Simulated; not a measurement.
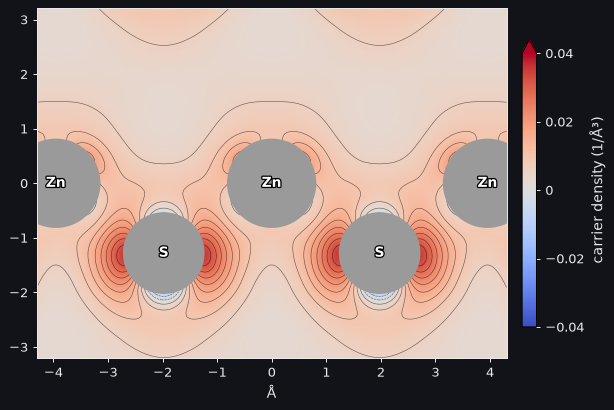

*ZnCdS2. Where the hole sits when 0.1 electron is taken from the 4-atom cell of the calculation (uniform compensating background, atoms fixed); the change of density for each carrier, counted positive where the carrier is: a map on the (010) plane of the conventional cell, with grey discs over the atomic cores. Cores are masked to 0.8 Å (Zn), 0.9 Å (Cd) and 0.7 Å (S).*

Space group P-4m2. The cell comes from a database of computed structures, not from a measurement.

All numbers below come from DFT PBE, scalar-relativistic, plane waves, PAW.

In a PAW calculation such maps are meaningful between the atoms, not at the nuclei.

```
Zn Cd S
1.0
     3.95435    0.00000    0.00000
     0.00000    3.95435    0.00000
     0.00000    0.00000    5.71912
Zn Cd S
1 1 2
Direct
  0.00000 0.00000 0.50000
  0.50000 0.50000 0.00000
  0.50000 0.00000 0.27642
  0.00000 0.50000 0.72358
```

On which atoms does the carrier sit?

Answer. Summed over atomic cells sized by the Bader volumes, the hole divides as S about 70 %, Cd about 20 % and Zn about 10 %; the most favoured element is S, which fills 60 % of the volume.
- Over the whole cell, outside the cores, it is densest at the edge of the masked core of S.
- The counter-flow of charge adds up to under 0.1 e for each carrier.
- These are shares of the net change, screening included; the states that take the carrier can be more concentrated.

Run times: of two timed runs behind this (inputs of 4 atoms), the shorter needed 40 s of wall time and the longer 42 s, on one thread of Arm Neoverse V2. Launch command: `dft run input.yaml --threads 1 --pin off --max-ram 2560MiB --backend cpu --events-out ev --progress --plain --runs-dir out`. The hosts were shared, and the program was a development build.
